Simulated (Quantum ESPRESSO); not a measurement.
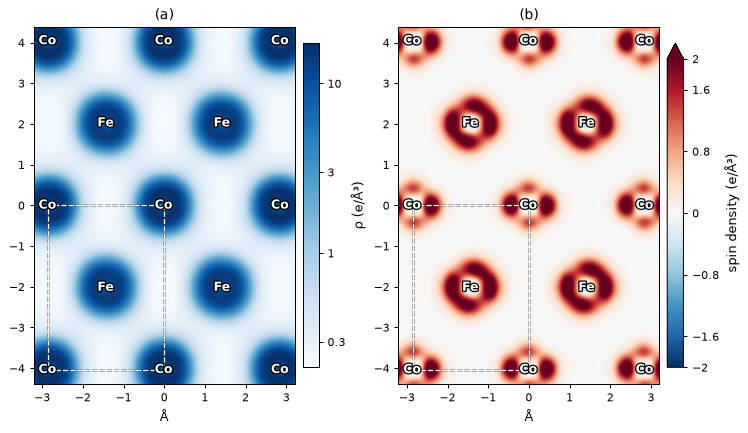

FeCo. (a) valence pseudo-density; (b) spin density (up minus down) on the (011̄) plane of the conventional cell.

Space group Pm-3m; computed pressure about 12 GPa in this cell; spin-polarised.

These are results of Quantum ESPRESSO Kohn-Sham DFT of a periodic cell, RPBE with D3, DFT+U, SPMS 1.0 PBE (Quantum ESPRESSO), not measurements.

The density is the valence pseudo-density of a pseudopotential calculation; it isn't the true density close to the nuclei.

```
Co Fe
1.0
     2.85700    0.00000    0.00000
     0.00000    2.85700    0.00000
     0.00000    0.00000    2.85700
Co Fe
1 1
Direct
  0.00000 0.00000 0.00000
  0.50000 0.50000 0.50000
```

Describe what can be read from this map.

The section cuts through Co and Fe sites. Fe–Co (2.47 Å): ρ is about 0.34 e/Å³ halfway. Between the atoms the lowest density in this plane is 0.21 e/Å³. The spin density sits on Co: +1.8 μB; Fe: +3.2 μB in one cell of 2 atoms: parallel moments (a ferromagnetic arrangement) in this solution. The cell of the calculation (2 atoms) carries 4.8 μB of net spin moment.

Cost: the RPBE+D3+U single point behind this (2 atoms in its input) took 12 min of wall time on one thread of Arm Neoverse V1. The host was shared with other jobs, which can slow a run. Quantum ESPRESSO was version 7.5.
